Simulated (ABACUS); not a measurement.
# Energy of PrIn along an even scaling of the cell

System: PrIn (Pm-3m, 2 atoms in the cell).
Method: Kohn-Sham DFT of a periodic cell, PBE, PseudoDojo NC SR 0.4.1 PBE standard, lanthanides 3+ (f in core), spin-polarised (ABACUS 3.10.1).

The 7 runs differ only in the geometry, by an even scaling of the cell at fixed fractional positions. The structure derives from a Materials Project entry.

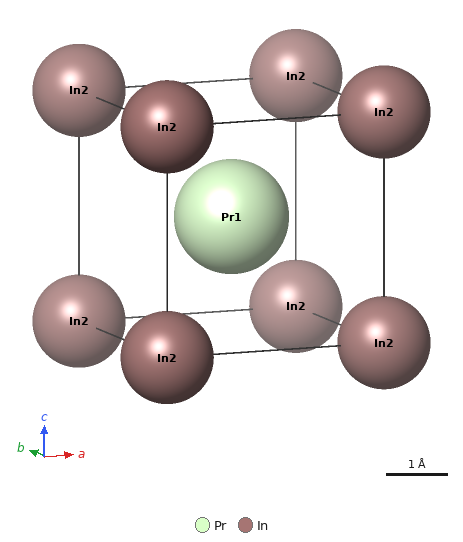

Figure 1. The structure of run 4 (spheres-only view of the cell of the calculation, seen slightly off an axis; atoms are numbered from 1 in the order of the input).

**Input file of run 4**
```
INPUT_PARAMETERS
suffix              PrIn
calculation         scf
basis_type          pw
pseudo_dir          ./
symmetry            1
dft_functional      pbe
ecutwfc             71
pseudo_rcut         10
nspin               2
nbands              16
ks_solver           dav
smearing_method     fd
smearing_sigma      0.00367493
scf_thr             1e-08
scf_nmax            100
mixing_type         broyden
mixing_beta         0.4
cal_force           1
cal_stress          1
kpar                4
```

**File STRU of run 4**
```
ATOMIC_SPECIES
Pr 140.9077 Pr.upf
In 114.8180 In.upf

LATTICE_CONSTANT
1.8897261246

LATTICE_VECTORS
3.8987302700 0.0000000000 0.0000000000
0.0000000000 3.8987302700 0.0000000000
0.0000000000 0.0000000000 3.8987302700

ATOMIC_POSITIONS
Direct

Pr
0.0
1
0.5000000000 0.5000000000 0.5000000000 1 1 1 mag 0

In
0.0
1
0.0000000000 0.0000000000 0.0000000000 1 1 1 mag 0
```

**File KPT of run 4**
```
K_POINTS
0
Gamma
7 7 7 0 0 0
```

Command:
```bash
OMP_NUM_THREADS=1 mpirun -np 4 abacus > log
```

Lattice vectors (Å) and fractional positions of run 4:
```
   3.898730    0.000000    0.000000
   0.000000    3.898730    0.000000
   0.000000    0.000000    3.898730
Pr  0.500000  0.500000  0.500000
In  0.000000  0.000000  0.000000
```

Run 5 differs from it as follows:
```diff
-3.8987302700 0.0000000000 0.0000000000
-0.0000000000 3.8987302700 0.0000000000
-0.0000000000 0.0000000000 3.8987302700
+3.9245504282 0.0000000000 0.0000000000
+0.0000000000 3.9245504282 0.0000000000
+0.0000000000 0.0000000000 3.9245504282
```

**Results, with one run withheld**

| run | volume per atom (Å³) | free energy per atom, from the lowest run given (meV) | pressure (GPa) |
| --- | --- | --- | --- |
| 1 | 27.853 | 18.06 | 3.61 |
| 2 | 28.445 | 7.30 | 2.21 |
| 3 | 29.038 | 1.45 | 0.95 |
| 4 | 29.631 | 0.00 | −0.17 |
| 5 | 30.223 | ? | ? |
| 6 | 30.816 | 8.49 | −2.07 |
| 7 | 31.408 | 17.61 | −2.86 |

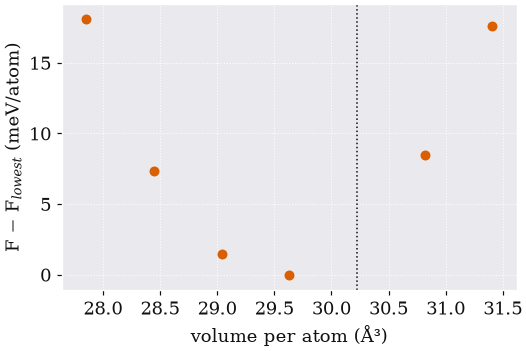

Figure 2. Free energy per atom of the runs given; the dotted line marks run 5.

Fit the runs given and predict run 5.

A cubic polynomial in V^(−2/3) (the Birch–Murnaghan form), fitted to the 6 runs given, misses them by under 0.01 meV per atom. With x = V^(−2/3) − 0.10477 Å⁻², it reads F = −0.024792 + 259.53 x + 1.0205e+06 x² + 3.021e+06 x³ (meV per atom). At run 5 it gives 2.49 meV per atom, and the run itself gives 2.49. The slope of the fit gives a pressure −dF/dV of −1.16 GPa there, and the run prints −1.17 GPa. The fit has its minimum at 29.542 Å³ per atom, where V d²F/dV² gives 53.8 GPa: the bulk modulus at this level, since symmetry fixes the shape and the positions.

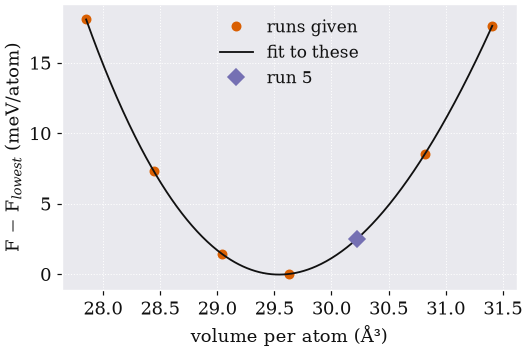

Figure 3. The fit and the withheld run.

**Some lines of the output (run 5)**
```
[...]
 E_Fermi        0.8186323829         11.1380649741
 E_Fermi        0.8169167501         11.1147225925
 E_Fermi        0.8160301493         11.1026597702
 E_Fermi        0.8151261345         11.0903600185
 E_Fermi        0.8143063307         11.0792060155
 E_Fermi        0.8142541615         11.0784962160
 E_Fermi        0.8143450192         11.0797323992
 E_Fermi        0.8143383961         11.0796422873
 E_KS(sigma->0) -206.6714271365      -2811.9090228477
 E_Fermi        0.8143278775         11.0794991739
 final etot is -2811.9120961 eV
 EFERMI = 11.079499174 eV
 TOTAL-PRESSURE: -11.724253 KBAR
 !FINAL_ETOT_IS -2811.9120960525506234 eV
```

Notes: Points of doubt noted for this run: f electrons in core.

Time and hardware: 7 timed runs behind this (PBE equation of state; inputs of 2 atoms) needed 9.3 to 13 s of wall time each (median 9.4 s), on 4 MPI ranks of Intel Xeon Platinum 8488C (Sapphire Rapids). The hosts were shared with other jobs.
